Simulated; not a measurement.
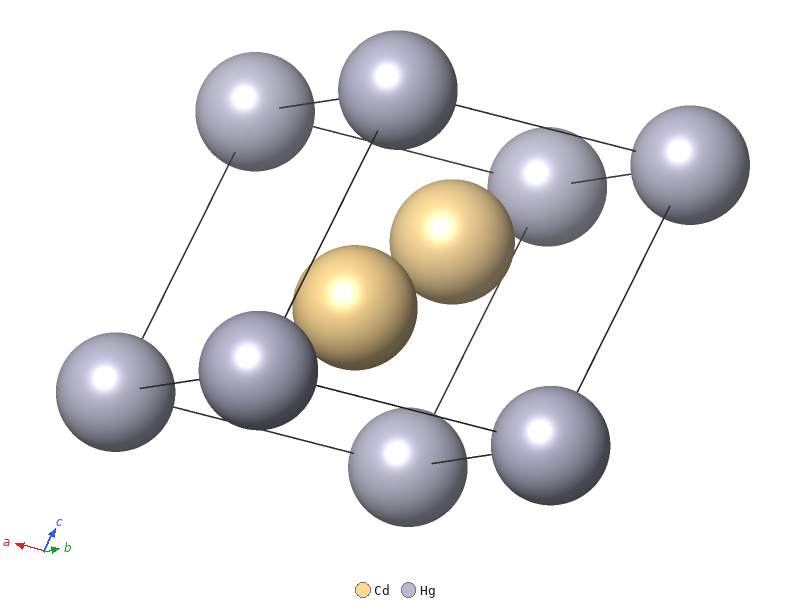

Spheres-only drawing of the structure, looking from a general direction. The unit cell is outlined; an atom on or near a face, edge or corner is repeated at each equivalent position.

Cd2Hg, a = 4.02 Å, b = 4.35 Å, c = 5.13 Å, α = 114.07°, β = 111.95°, γ = 92.39°.

Setup: DFT PBE, scalar-relativistic, plane waves, PAW; a 420 eV plane-wave basis, k-points about 0.17 Å⁻¹ apart, Gaussian smearing of 0.1 eV, no spin polarisation.

**What is the band gap, if any?**

No gap: in this calculation bands cross the Fermi level.

**Which way would the volume go on relaxing?**

The computed pressure is 0.5 GPa (compressed: it would expand). The stress isn't hydrostatic: its largest component is 3.7 GPa in size.

It goes back to a structure listed in the Materials Project. The cell was then strained or its atoms displaced on purpose. A calculation with the program used it as input.

Cost: the PBE single point behind this (3 atoms in its input) took 3.5 min of wall time on one thread (processor not recorded). Launch command: `dft run input.yaml --threads 1 --pin off --max-ram 1331MiB --backend cpu --events-out ev --progress --plain --runs-dir out`. The program was a development build.
